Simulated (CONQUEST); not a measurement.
## Electronic-structure run, with input and output: Zr

System: Zr (P6₃/mmc, 4 atoms in the cell).
Method: Kohn-Sham DFT of a periodic cell, WC, PseudoDojo NC PBEsol, no spin polarisation (CONQUEST 1.3).

The structure derives from an entry of the Crystallography Open Database.

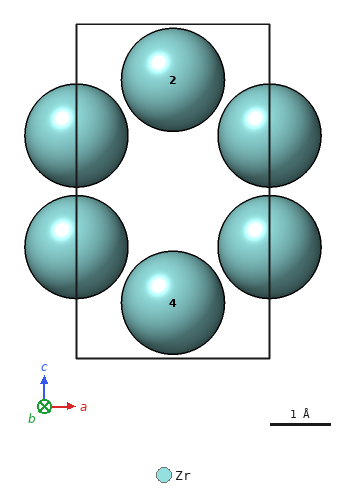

Fig. 1: The input geometry (spheres-only view of the cell of the calculation, along the b axis; atoms are numbered from 1 in the order of the input).

## Input
```
IO.Title Zr
IO.Coordinates coords.dat
IO.FractionalAtomicCoords T
IO.Iprint 2
IO.Iprint_init 1
General.NumberOfSpecies 1
General.PseudopotentialType hamann
General.DistanceUnits A
General.FunctionalType 104
General.DifferentFunctional T
AtomMove.TypeOfRun static
AtomMove.FullStress T
Grid.GridCutoff 200
DM.SolutionMethod diagon
Diag.MPMesh F
Diag.kT 0.00367493
minE.SCTolerance 1e-6
SC.MaxIters 100
SC.MaxPulay 12
minE.SelfConsistent F
General.LoadRho T
Diag.KspaceLines T
Diag.NumKptLines 12
Diag.NumKpts 8
IO.writeDOS T
%block ChemicalSpeciesLabel
1 91.220 Zr
%endblock
%block Diag.KpointLines
0.000000 0.000000 0.000000
0.500000 0.000000 0.000000
0.500000 0.000000 0.000000
0.500000 0.500000 0.000000
0.500000 0.500000 0.000000
0.000000 0.500000 0.000000
0.000000 0.500000 0.000000
0.000000 0.000000 0.000000
0.000000 0.000000 0.000000
0.000000 0.000000 0.500000
0.000000 0.000000 0.500000
0.500000 0.000000 0.500000
0.500000 0.000000 0.500000
0.500000 0.500000 0.500000
0.500000 0.500000 0.500000
0.000000 0.500000 0.500000
0.000000 0.500000 0.500000
0.000000 0.000000 0.500000
0.000000 0.500000 0.000000
0.000000 0.500000 0.500000
0.500000 0.000000 0.500000
0.500000 0.000000 0.000000
0.500000 0.500000 0.000000
0.500000 0.500000 0.500000
%endblock
```

Command:
```bash
Conquest (self-consistent run, then this one in the same folder)
```

## The program's output
```
Simulation cell dimensions:     3.2320 A  x     5.1470 A  x     5.5980 A

      Atomic coordinates (A )
         Atom         X         Y         Z  Species
            1    0.0000    7.2948    3.5262        1
            2    3.0538    7.2948    8.8156        1
            3    0.0000    2.4316    7.0524        1
            4    3.0538    2.4316    1.7631        1
    Using
        This calculation includes non-local pseudopotentials,
         with a maximum core radius of      8.21534024

    Job title: Zr
    Job to be run: static calculation

    Ground state search:
      Support functions represented with PAO basis
      1:1 PAO to SF mapping
      Non-spin-polarised electrons
      Solving for the K matrix using diagonalisation
      Using Fermi-Dirac smearing

    Integration grid size:     40 x   64 x   72

    Integration grid spacing:  0.081 A  x 0.080 A  x 0.078 A

    Number of species:  1
    --------------------------------------------------------
    |   #  mass (au)  Charge (e)  SF Rad (A )  NSF  Label  |
    --------------------------------------------------------
    |   1     91.220      12.000        4.444   19  Zr     |
    --------------------------------------------------------

    The functional used will be GGA WC

           radial cut-off to be used is taken to be max PAO cut-off radius for this species:    8.215340

           greatest ang. mom. for making density from PAOs:  2
    Minimum blocs/proc is     2880. Maximum blocs/proc is     2880
    set_atom_dens: In set_atomic_density, electrons :      48.000000000000
 matrix_size & matrix_size_padH =           76          76

    Screened ion int: energy:    -146.338659171338 Ha

          Harris-Foulkes Energy            :      -202.556653333999122 Ha
          GroundState Energy (E-(1/2)TS)   :      -202.559370943236672 Ha
          Free Energy (E-TS)               :      -202.562088552474194 Ha
          DFT Total Energy                 :      -202.563435739552318 Ha
          Total number of electrons        :        48.000134625720598
      | Number of electrons      =        48.000135
      |* band energy as 2Tr[K.H] =       -50.609777935397936 Ha
      |  screened ion-ion energy =      -146.338659171337895 Ha
      |  Ha correction           =         1.216144914378372 Ha
      |  XC correction           =        -6.824361141641671 Ha
      | GS Energy as E-(1/2)TS   =      -202.559370943236672 Ha
      | Free Energy as E-TS      =      -202.562088552474194 Ha
      |* Harris-Foulkes energy   =      -202.556653333999122 Ha
      |* DFT total energy        =      -202.563435739552318 Ha
      |  estimated accuracy      =         0.006782405553196 Ha
    get_E_and_F: Change in energy during last step of electronic optimisation:  0.00000E+00

    BIBLIOGRAPHY: Please consider citing the following references in the conquest.bib file

    CONQUEST:         Bowler2002pt, Miyazaki2004, Nakata2020
    Basis:            Bowler2019
    DM:               Bowler:2006xr
    Pseudopotentials: Hamann2013, Bowler2019
    XC functional:    Wu2006

    Warnings written to file Conquest_warnings; please check
```

## File coords.dat
```
    3.2320000000     0.0000000000     0.0000000000
    0.0000000000     5.1470000000     0.0000000000
    0.0000000000     0.0000000000     5.5979882100
4
  0.0000000000   0.7500000000   0.3333333330 1 T T T
  0.5000000000   0.7500000000   0.8333333330 1 T T T
  0.0000000000   0.2500000000   0.6666666670 1 T T T
  0.5000000000   0.2500000000   0.1666666670 1 T T T
```

## Results in brief

| quantity | value |
| --- | --- |
| outcome | converged |
| space group (tolerance 0.01 Å) | P6₃/mmc (194) |
| electrons treated | 48 |
| Fermi energy of the self-consistent step | −6.652 eV |
| gap on the band path | 0.00 eV |
| hardware | 1 thread of AMD EPYC (Zen 5), 16 GiB of memory available, shared host |
| wall time | 8.6 s |
| peak memory | 1.1 GiB |

## Remarks

Settings noted for this run: SC.MaxPulay set to 12. Further notes kept with the run: read_and_write: Functional in input file differs to pseudopotential but proceeding: 104 -116133. Points of doubt noted for this run: output prints bohr positions as angstrom; potential of other functional.
